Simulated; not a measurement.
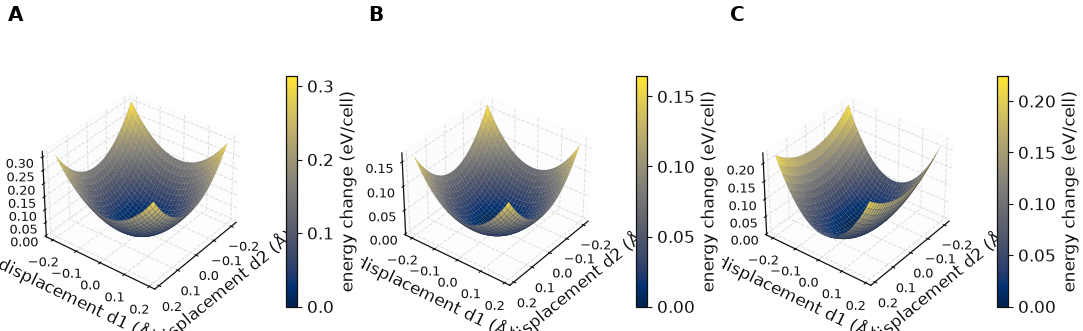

Each panel shows the map of the energy change over displacement d2 and displacement d1 for one of these solids: BaZrO₃, Pm-3m (No. 221), 14.6 Å³/atom, moved atom 3, direction 1 [0.70711, 0.70711, 0.0], direction 2 [0.0, 0.0, 1.0]; CdAu, Pm-3m (No. 221), 18.6 Å³/atom, moved atom 1, direction 1 [0.70711, 0.70711, 0.0], direction 2 [0.0, 0.0, 1.0]; YS, Fm-3m (No. 225), 20.7 Å³/atom, moved atom 1, direction 1 [0.70711, 0.70711, 0.0], direction 2 [0.0, 0.0, 1.0].

Method: one atom of a crystal moved over a plane, all else fixed, by plane-wave density functional theory with PAW datasets, free energies less that of the undisturbed cell, pressure positive in compression. Level: r2SCAN, no spin polarisation.

> Match the panels to the solids.

A is YS (energy change from 0.0000 eV/cell to 0.3131 eV/cell); B is CdAu (energy change from 0.0000 eV/cell to 0.1643 eV/cell); C is BaZrO₃ (energy change from 0.0000 eV/cell to 0.2240 eV/cell).

For BaZrO₃, limits of the calculation: reference crystal is not relaxed.

For CdAu, limits of the calculation: reference crystal is not relaxed.

For YS, limits of the calculation: no spin polarisation, a magnetic state may lie lower; reference crystal is not relaxed.

Timing: 27 of the runs behind this (r2SCAN single point; inputs of 2 to 5 atoms) took 6.9 s to 1.8 min of wall time each (median 37 s), on one thread of various AMD EPYC and Arm Neoverse processors. Launch command: `dft run input.yaml --threads 1 --pin off --max-ram 2560MiB --backend cpu --events-out ev --progress --plain --runs-dir out`. The hosts were shared, so the times are rough. The program was a development build.
